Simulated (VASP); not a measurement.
**SrAg₄Sb₂: geometry relaxation (part 1 of 2)**

System: SrAg₄Sb₂ (R-3m, 7 atoms in the cell).
Method: Kohn-Sham DFT of a periodic cell, PBEsol, VASP PAW PBE potentials, recommended, no spin polarisation (VASP 6.6.1).

The structure derives from an entry of the Crystallography Open Database.

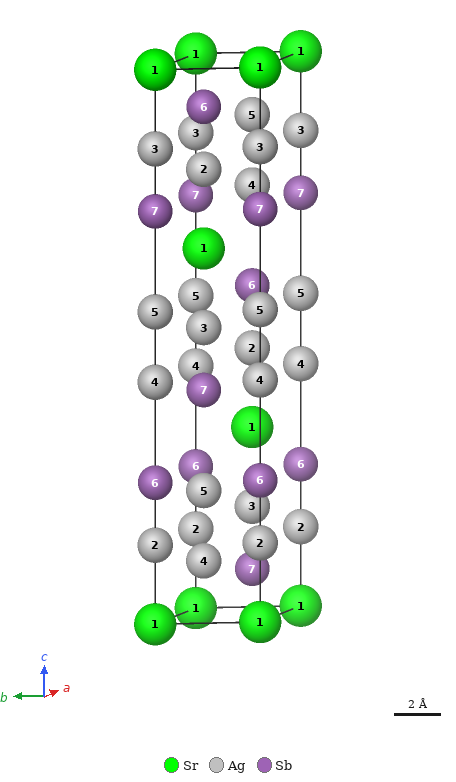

The starting structure (spheres-only view of the cell 3 times as large as that of the calculation, set on its symmetry axes, seen at an oblique angle; atoms are numbered from 1 in the order of the input). An atom can appear more than once, as a periodic image.

### Results in brief

| quantity | value |
| --- | --- |
| outcome | converged |
| space group (tolerance 0.01 Å) | R-3m (166) |
| electrons treated | 64 |
| free energy | −26.4159 eV |
| gap on the k-point mesh | none (metallic) |
| pressure | 0.01 GPa |
| final volume | 157.26 Å³ |
| largest force (length of the vector) at the end | 0.005 eV/Å |
| final cell | a = 8.718 Å, b = 8.718 Å, c = 8.718 Å, α = 31.15°, β = 31.15°, γ = 31.15° |
| hardware | 2 threads of Intel Xeon (Sapphire Rapids), 64 GiB of memory available, shared host |
| wall time | 23 min (CPU time 45 min) |
| peak memory | 1.2 GiB |

### INCAR
```
SYSTEM = SrAg4Sb2
PREC     = Accurate       ! precision mode
ENCUT    = 600            ! plane-wave cutoff, eV
EDIFF    = 1E-7           ! SCF threshold, eV
ISMEAR   = 1              ! smearing method
SIGMA    = 0.1            ! smearing width, eV
LREAL    = .False.        ! projectors in reciprocal space
LASPH    = .True.         ! aspherical terms in the spheres
NELM     = 80             ! most SCF steps
ALGO     = Normal         ! electronic algorithm
ISIF     = 3              ! what is computed and relaxed
LWAVE    = .False.        ! write WAVECAR
LCHARG   = .False.        ! write CHGCAR
GGA      = PS             ! functional
IBRION   = 2              ! ionic algorithm
NSW      = 90             ! ionic steps
EDIFFG   = -0.005         ! ionic threshold
KPAR     = 2
```

### KPOINTS
```
Automatic mesh
0
Gamma
  9 9 9
  0 0 0
```

### POSCAR
```
SrAg4Sb2                                
1.0
    2.3407170492      1.3514136184      8.2898331689
   -2.3407170492      1.3514136184      8.2898331689
   -0.0000000000     -2.7028272369      8.2898331689
  Sr              Ag              Sb            
     1     4     2
Direct
     0.0000000000000000    0.0000000000000000    0.0000000000000000
     0.1426978327537400    0.1426978327537400    0.1426978327537400
     0.8573021672462600    0.8573021672462600    0.8573021672462600
     0.4365589887885432    0.4365589887885432    0.4365589887885431
     0.5634410112114568    0.5634410112114568    0.5634410112114568
     0.2553479973548536    0.2553479973548536    0.2553479973548538
     0.7446520026451463    0.7446520026451463    0.7446520026451463
```

Launch command:
```bash
cat potpaw_PBE.64/Sr_sv/POTCAR potpaw_PBE.64/Ag/POTCAR potpaw_PBE.64/Sb/POTCAR > POTCAR
mpirun -np 2 vasp_std > vasp.out
```

### OSZICAR
```
N       E                     dE             d eps       ncg     rms          rms(c)
DAV:   1     0.450213410889E+03    0.45021E+03   -0.32449E+04  6460   0.176E+03
DAV:   2    -0.638052778830E+01   -0.45659E+03   -0.43941E+03  6998   0.352E+02
DAV:   3    -0.278119347264E+02   -0.21431E+02   -0.21028E+02  7748   0.725E+01
DAV:   4    -0.286916669341E+02   -0.87973E+00   -0.87736E+00 10208   0.116E+01
DAV:   5    -0.287014195231E+02   -0.97526E-02   -0.97502E-02  7786   0.127E+00    0.228E+01
DAV:   6    -0.264482590327E+02    0.22532E+01   -0.12471E+01  7624   0.268E+01    0.132E+01
DAV:   7    -0.264406660215E+02    0.75930E-02   -0.11752E+00  7098   0.638E+00    0.535E+00
DAV:   8    -0.264200397779E+02    0.20626E-01   -0.41711E-02  8916   0.106E+00    0.179E+00
DAV:   9    -0.264157733456E+02    0.42664E-02   -0.11528E-02  7990   0.755E-01    0.196E-01
DAV:  10    -0.264158814148E+02   -0.10807E-03   -0.70564E-04  8504   0.131E-01    0.853E-02
DAV:  11    -0.264158998761E+02   -0.18461E-04   -0.68051E-05 10702   0.426E-02    0.389E-02
DAV:  12    -0.264159083706E+02   -0.84945E-05   -0.17816E-05  7754   0.265E-02    0.134E-02
DAV:  13    -0.264159086952E+02   -0.32455E-06   -0.15766E-06  8256   0.875E-03    0.330E-03
DAV:  14    -0.264159085885E+02    0.10663E-06   -0.13379E-07  5040   0.159E-03    0.954E-04
DAV:  15    -0.264159085235E+02    0.65012E-07   -0.30699E-08  4268   0.872E-04
   1 F= -.26415909E+02 E0= -.26415950E+02  d E =-.264159E+02
       N       E                     dE             d eps       ncg     rms          rms(c)
DAV:   1    -0.264161247981E+02   -0.21621E-03   -0.55691E-03  6736   0.489E-01    0.103E-01
DAV:   2    -0.264159262512E+02    0.19855E-03   -0.88417E-04  7250   0.238E-01    0.376E-02
DAV:   3    -0.264159207665E+02    0.54846E-05   -0.34276E-05  7308   0.295E-02    0.234E-02
DAV:   4    -0.264159187465E+02    0.20201E-05   -0.10392E-05  8212   0.146E-02    0.114E-02
DAV:   5    -0.264159195190E+02   -0.77250E-06   -0.23656E-06 10224   0.685E-03    0.988E-03
DAV:   6    -0.264159202923E+02   -0.77332E-06   -0.27789E-07  6610   0.262E-03    0.317E-03
DAV:   7    -0.264159204909E+02   -0.19862E-06   -0.13255E-07  4608   0.288E-03    0.618E-04
DAV:   8    -0.264159205139E+02   -0.22957E-07   -0.30899E-08  3836   0.847E-04
   2 F= -.26415921E+02 E0= -.26415963E+02  d E =-.119903E-04
       N       E                     dE             d eps       ncg     rms          rms(c)
DAV:   1    -0.264159212606E+02   -0.76965E-06   -0.19347E-05  6736   0.288E-02    0.600E-03
DAV:   2    -0.264159207506E+02    0.50992E-06   -0.31544E-06  7224   0.142E-02    0.238E-03
DAV:   3    -0.264159206625E+02    0.88153E-07   -0.11542E-07  3752   0.176E-03
   3 F= -.26415921E+02 E0= -.26415963E+02  d E =-.121390E-04
       N       E                     dE             d eps       ncg     rms          rms(c)
DAV:   1    -0.264159277323E+02   -0.69817E-05   -0.39209E-03  6580   0.273E-01    0.633E-03
DAV:   2    -0.264159293556E+02   -0.16233E-05   -0.23893E-05  7396   0.329E-02    0.389E-03
DAV:   3    -0.264159290332E+02    0.32235E-06   -0.50969E-07  7318   0.404E-03    0.217E-03
DAV:   4    -0.264159288495E+02    0.18374E-06   -0.26001E-07  5126   0.300E-03    0.756E-04
DAV:   5    -0.264159288323E+02    0.17165E-07   -0.30350E-08  3626   0.100E-03
   4 F= -.26415929E+02 E0= -.26415971E+02  d E =-.816983E-05
```

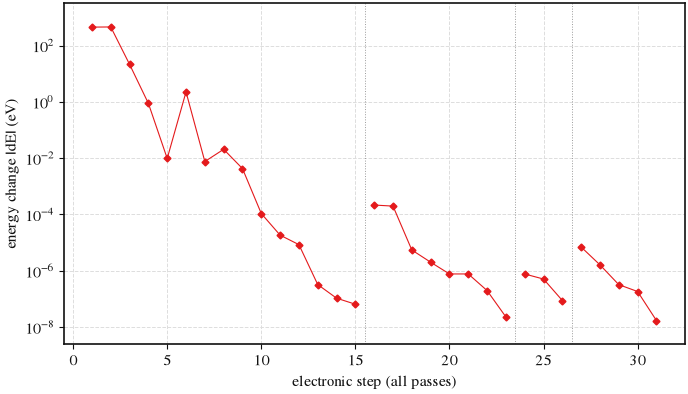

Convergence of the self-consistent field: energy change |dE| against the electronic step. Each stretch between dotted lines is the SCF of one geometry step of a relaxation. The 4 ionic steps take 3 to 15 electronic steps each. The density is held fixed in the first few steps, and dE rises again when its update begins.

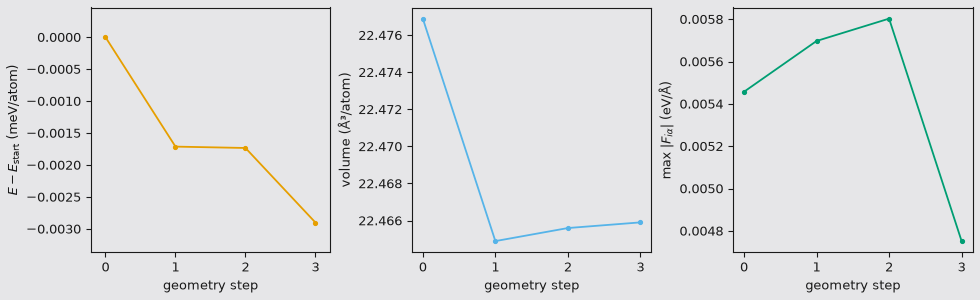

Progress of the relaxation, step by step (steps are counted from 0). No atom moves by more than 0.005 Å relative to the cell. The space group stays R-3m (No. 166). The energy falls by next to nothing (0.0 meV per atom) in 3 geometry steps. Largest force component: 0.0055 eV/Å at the start, 0.0048 eV/Å at the end.

### Parts of OUTCAR
```
SYSTEM = SrAg4Sb2
   PREC = Accurate
   ENCUT = 600
   EDIFF = 1E-7
   ISMEAR = 1
   LREAL = .False.
   LASPH = .True.
   NELM = 80
   ISIF = 3
   GGA = PS
   IBRION = 2
   NSW = 90
   EDIFFG = -0.005

 ion  position               nearest neighbor table
   1  0.000  0.000  0.000-   7 3.33   6 3.33   7 3.33   7 3.33   6 3.33   6 3.33   3 3.55   2 3.55
                             4 3.73   5 3.73   4 3.73   5 3.73   4 3.73   5 3.73
   2  0.143  0.143  0.143-   6 2.80   4 2.88   4 2.88   4 2.88   3 2.95   3 2.95   3 2.95   7 3.15
                             7 3.15   7 3.15   5 3.47   5 3.47   5 3.47   1 3.55
   3  0.857  0.857  0.857-   7 2.80   5 2.88   5 2.88   5 2.88   2 2.95   2 2.95   2 2.95   6 3.15
                             6 3.15   6 3.15   4 3.47   4 3.47   4 3.47   1 3.55
   4  0.437  0.437  0.437-   7 2.77   7 2.77   7 2.77   2 2.88   2 2.88   2 2.88   5 3.16   3 3.47
                             3 3.47   3 3.47   1 3.73   1 3.73   1 3.73
   5  0.563  0.563  0.563-   6 2.77   6 2.77   6 2.77   3 2.88   3 2.88   3 2.88   4 3.16   2 3.47
                             2 3.47   2 3.47   1 3.73   1 3.73   1 3.73
   6  0.255  0.255  0.255-   5 2.77   5 2.77   5 2.77   2 2.80   3 3.15   3 3.15   3 3.15   1 3.33
                             1 3.33   1 3.33
   7  0.745  0.745  0.745-   4 2.77   4 2.77   4 2.77   3 2.80   2 3.15   2 3.15   2 3.15   1 3.33
                             1 3.33   1 3.33

  LATTYP: Found a trigonal (rhomboedric) cell.
 ALAT       =     8.7193238867
 COS(alpha) =     0.8558674029

  Lattice vectors:

 A1 = (   2.3407170492,   1.3514136184,   8.2898331689)
 A2 = (  -2.3407170492,   1.3514136184,   8.2898331689)
 A3 = (   0.0000000000,  -2.7028272369,   8.2898331689)

Analysis of symmetry for initial positions (statically):
=====================================================================
 Subroutine PRICEL returns:
 Original cell was already a primitive cell.

 Routine SETGRP: Setting up the symmetry group for a
 trigonal (rhombohedral) supercell.

 Subroutine GETGRP returns: Found 12 space group operations
 (whereof 12 operations were pure point group operations)
 out of a pool of 12 trial point group operations.

The static configuration has the point symmetry D_3d.

Analysis of symmetry for dynamics (positions and initial velocities):
=====================================================================
 Subroutine PRICEL returns:
 Original cell was already a primitive cell.

 Routine SETGRP: Setting up the symmetry group for a
 trigonal (rhombohedral) supercell.

 Subroutine GETGRP returns: Found 12 space group operations
 (whereof 12 operations were pure point group operations)
 out of a pool of 12 trial point group operations.

The dynamic configuration has the point symmetry D_3d.

 Subroutine INISYM returns: Found 12 space group operations
 (whereof 12 operations are pure point group operations),
 and found     1 'primitive' translations

----------------------------------------------------------------------------------------

                                     Primitive cell

  volume of cell :     157.3382

  direct lattice vectors                    reciprocal lattice vectors
     2.340717049  1.351413618  8.289833169     0.213609757  0.123327651  0.040209896
    -2.340717049  1.351413618  8.289833169    -0.213609757  0.123327651  0.040209896
     0.000000000 -2.702827237  8.289833169     0.000000000 -0.246655301  0.040209896

  length of vectors
     8.719323887  8.719323887  8.719323887     0.249911331  0.249911331  0.249911331

  position of ions in fractional coordinates (direct lattice)
     0.000000000  0.000000000  0.000000000
     0.142697833  0.142697833  0.142697833
     0.857302167  0.857302167  0.857302167
     0.436558989  0.436558989  0.436558989
     0.563441011  0.563441011  0.563441011
     0.255347997  0.255347997  0.255347997
     0.744652003  0.744652003  0.744652003

  ion indices of the primitive-cell ions
   primitive index   ion index
                 1           1
                 2           2
                 3           3
                 4           4
                 5           5
                 6           6
                 7           7

----------------------------------------------------------------------------------------

 KPOINTS: Automatic mesh

Automatic generation of k-mesh.
 Grid dimensions read from file:
 generate k-points for:    9    9    9

 Generating k-lattice:

  Cartesian coordinates                     Fractional coordinates (reciprocal lattice)
     0.023734417  0.013703072  0.004467766     0.111111111  0.000000000  0.000000000
    -0.023734417  0.013703072  0.004467766     0.000000000  0.111111111  0.000000000
     0.000000000 -0.027406145  0.004467766    -0.000000000 -0.000000000  0.111111111

  Length of vectors
     0.027767926  0.027767926  0.027767926

  Shift w.r.t. Gamma in fractional coordinates (k-lattice)
     0.000000000  0.000000000  0.000000000

 Subroutine IBZKPT returns following result:
 ===========================================

 Found     85 irreducible k-points:

 Following reciprocal coordinates:
            Coordinates               Weight
  0.000000  0.000000  0.000000      1.000000
  0.111111  0.000000  0.000000      6.000000
  0.222222  0.000000  0.000000      6.000000
  0.333333  0.000000  0.000000      6.000000
  0.444444  0.000000  0.000000      6.000000
  0.111111  0.111111  0.000000      6.000000
  0.222222  0.111111  0.000000     12.000000
  0.333333  0.111111  0.000000     12.000000
  0.444444  0.111111  0.000000     12.000000
 -0.444444  0.111111 -0.000000     12.000000
 -0.333333  0.111111 -0.000000     12.000000
 -0.222222  0.111111  0.000000     12.000000
 -0.111111  0.111111  0.000000      6.000000
  0.222222  0.222222  0.000000      6.000000
  0.333333  0.222222  0.000000     12.000000
  0.444444  0.222222  0.000000     12.000000
 -0.444444  0.222222  0.000000     12.000000
 -0.333333  0.222222 -0.000000     12.000000
 -0.222222  0.222222  0.000000      6.000000
  0.333333  0.333333  0.000000      6.000000
  0.444444  0.333333  0.000000     12.000000
 -0.444444  0.333333  0.000000     12.000000
 -0.333333  0.333333  0.000000      6.000000
  0.444444  0.444444  0.000000      6.000000
 [... further k-points ...]
   k-points           NKPTS =     85   k-points in BZ     NKDIM =     85   number of bands    NBANDS=     38
   number of dos      NEDOS =    301   number of ions     NIONS =      7
   total plane-waves  NPLWV = 343000
   dimension x,y,z NGX =    70 NGY =   70 NGZ =   70
   dimension x,y,z NGXF=   140 NGYF=  140 NGZF=  140
   ions per type =               1   4   2
   NGX,Y,Z   is equivalent  to a cutoff of  13.35, 13.35, 13.35 a.u.
   NGXF,Y,Z  is equivalent  to a cutoff of  26.69, 26.69, 26.69 a.u.
 SYSTEM =  SrAg4Sb2
   PREC   = accura    normal or accurate (medium, high low for compatibility)
   ISTART =      0    job   : 0-new  1-cont  2-samecut
   ICHARG =      2    charge: 1-file 2-atom 10-const
   ISPIN  =      1    spin polarized calculation?
   LNONCOLLINEAR =      F non collinear calculations
   LSORBIT =      F    spin-orbit coupling
   LASPH  =      T    aspherical Exc in radial PAW
   ENCUT  =  600.0 eV  44.10 Ry    6.64 a.u.  17.41 17.41 17.41*2*pi/ulx,y,z
   NELM   =     80;   NELMIN=  2; NELMDL= -5     # of ELM steps
   EDIFF  = 0.1E-06   stopping-criterion for ELM
   LREAL  =      F    real-space projection
   EDIFFG = -.5E-02   stopping-criterion for IOM
   NSW    =     90    number of steps for IOM
   IBRION =      2    ionic relax: 0-MD 1-quasi-New 2-CG
   NFREE  =      1    steps in history (QN), initial steepest desc. (CG)
   ISIF   =      3    stress and relaxation
   ISYM   =      2    0-nonsym 1-usesym 2-fastsym
   POTIM  = 0.5000    time-step for ionic-motion
   TEBEG  =    0.0;   TEEND  =   0.0 temperature during run
   PSTRESS=    0.0 pullay stress
   NELECT =      64.0000    total number of electrons
   NUPDOWN=      -1.0000    fix difference up-down
   EMIN   =  10.00;   EMAX   =-10.00  energy-range for DOS
   EFERMI =   0.00;   METHOD = LEGACY
   ISMEAR =     1;   SIGMA  =   0.10  broadening in eV -4-tet -1-fermi 0-gaus
   EFERMI_NEDOS =   21; number of points for ismear=-14 and -15
   IALGO  =     38    algorithm
   IMIX   =      4    mixing-type and parameters
     AMIX     =   0.40;   BMIX     =  1.00
     AMIX_MAG =   1.60;   BMIX_MAG =  1.00
  volume/ion in A,a.u.               =      22.48       151.68
  Fermi-wavevector in a.u.,A,eV,Ry     =   1.212989  2.292216 20.018816  1.471341
  Thomas-Fermi vector in A             =   2.348455
   LORBIT       =      0    0 simple, 1 ext, 2 COOP (PROOUT), +10 PAW based schemes
   GGA     = PS    functional components
   LHFCALC =     F    Hartree Fock is set to
   AEXX    =    0.0000 exact exchange contribution
   IVDW    =     0    specifies the selected vdW correction
   LEPSILON=     F    determine dielectric tensor
   LRPA    =     F    only Hartree local field effects (RPA)
 conjugate gradient relaxation of ions
 non-spin polarized calculation
 Methfessel and Paxton  Order N= 1 SIGMA  =   0.10
  energy-cutoff  :      600.00
  volume of cell :      157.34
 maximum number of plane-waves:      5279
 NGX is ok and might be reduce to    70
   NGX = 35   NGY = 35   NGZ = 35

--------------------------------------- Ionic step        1  -------------------------------------------

 number of electron      64.0000001 magnetization

 Free energy of the ion-electron system (eV)
  ---------------------------------------------------
  ext. energy  EPLUGINS =         0.00000000
  ---------------------------------------------------
  free energy    TOTEN  =       -26.41590852 eV

  energy without entropy =      -26.41603289  energy(sigma->0) =      -26.41594998

------------------------ aborting loop because EDIFF is reached ----------------------------------------

  FORCE on cell =-STRESS in cart. coord.  units (eV):
  Direction    XX          YY          ZZ          XY          YZ          ZX
  --------------------------------------------------------------------------------------
  -------------------------------------------------------------------------------------
  Total       -0.0250756     -0.0250756     -0.0273118      0.0000000      0.0000000      0.0000000
  in kB       -0.2553447     -0.2553447     -0.2781167      0.0000000      0.0000000      0.0000000
  external PRESSURE =      -0.2629354 kB  Pullay stress =       0.0000000 kB

 VOLUME and BASIS-vectors are now :
 -----------------------------------------------------------------------------
  energy-cutoff  :      600.00
  volume of cell :      157.34
      direct lattice vectors                 reciprocal lattice vectors
     2.340717049  1.351413618  8.289833169     0.213609757  0.123327651  0.040209896
    -2.340717049  1.351413618  8.289833169    -0.213609757  0.123327651  0.040209896
     0.000000000 -2.702827237  8.289833169     0.000000000 -0.246655301  0.040209896

 POSITION                                       TOTAL-FORCE (eV/Angst)
 -----------------------------------------------------------------------------------
      0.00000      0.00000      0.00000         0.000000      0.000000      0.000000
      0.00000     -0.00000      3.54882         0.000000      0.000000     -0.005457
      0.00000     -0.00000     21.32068         0.000000     -0.000000      0.005457
      0.00000     -0.00000     10.85700         0.000000     -0.000000      0.005357
      0.00000     -0.00000     14.01250         0.000000      0.000000     -0.005357
      0.00000     -0.00000      6.35038         0.000000      0.000000     -0.004472
      0.00000     -0.00000     18.51912         0.000000     -0.000000      0.004472
```
